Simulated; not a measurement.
The structure in question:

```cif
data_structure
_symmetry_space_group_name_H-M 'I m m 2'
_symmetry_Int_Tables_number 44
_cell_length_a 8.0268
_cell_length_b 8.0268
_cell_length_c 11.3516
_cell_angle_alpha 90.000
_cell_angle_beta 90.000
_cell_angle_gamma 90.000
_cell_volume 731.38
loop_
_atom_site_label
_atom_site_type_symbol
_atom_site_symmetry_multiplicity
_atom_site_Wyckoff_symbol
_atom_site_fract_x
_atom_site_fract_y
_atom_site_fract_z
_atom_site_occupancy
B1 B 2 b 0.00000 0.50000 0.47569 1
Al1 Al 8 e 0.23748 0.76813 0.25235 1
Al2 Al 2 a 0.50000 0.50000 0.48987 1
Al3 Al 2 b 0.50000 0.00000 0.49815 1
As1 As 4 d 0.00000 0.75456 0.11721 1
As2 As 4 c 0.76988 0.50000 0.37104 1
As3 As 4 c 0.77809 0.00000 0.39327 1
As4 As 4 d 0.50000 0.84676 0.13192 1
```

Characterise the structure given above.

Answer. It has the composition Al$_{6}$BAs$_{8}$. It belongs to space group Imm2 (No. 44) and has a body-centred orthorhombic lattice. There are 30 atoms in the cell: 12 Al, 2 B, 16 As. The neighbours of B are four As at 2.16 to 2.20 Å. Al is coordinated by four As in a distorted tetrahedral arrangement at 2.44 to 2.59 Å. The bonds build a three-dimensional framework.

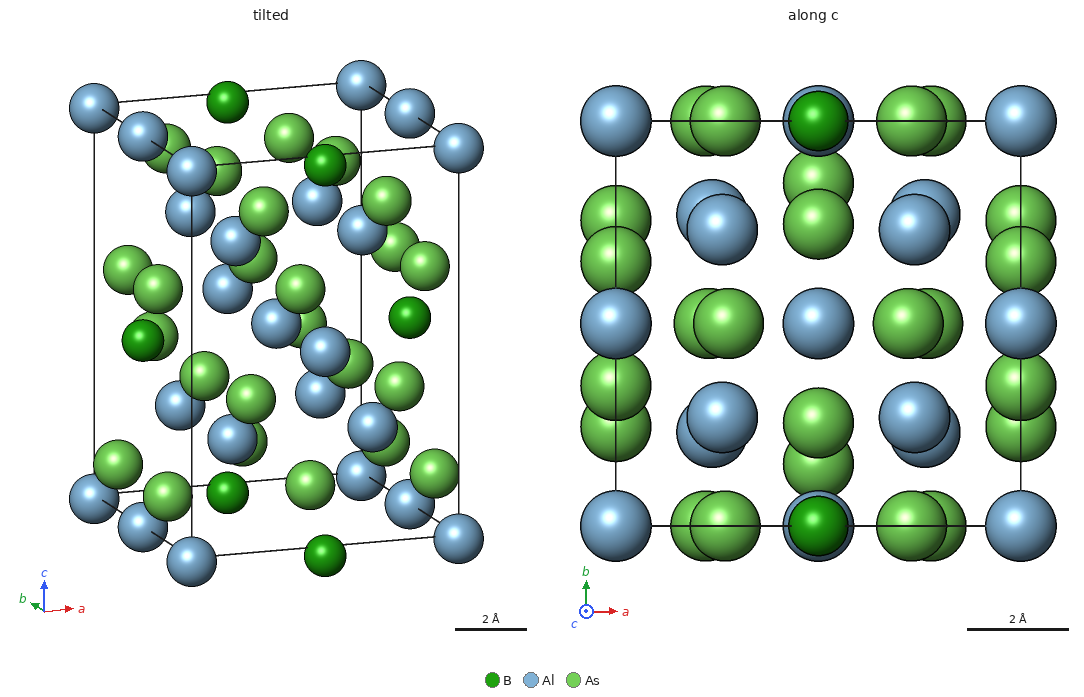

Spheres-only representation of a periodic structure, projected slightly off an axis and along the c axis. One conventional unit cell is outlined, and atoms on its boundary appear in each equivalent place.

It derives from a structure listed in the Materials Project, repeated into a supercell with a point defect put in. Earlier steps of the study may have refined or changed the cell and positions. It went into a calculation with the program.

The PBEsol path search behind this (15 atoms in its input) needed 12 min of wall time on 4 threads of Intel Xeon at 2.5 GHz (Skylake/Cascade Lake), with a peak memory of 2 GiB. The command was `dft run input.yaml --threads 4 --pin off --max-ram 10240MiB --backend cpu --events-out ev --progress --plain --runs-dir out`. The host was shared with other jobs. The program was a development build.
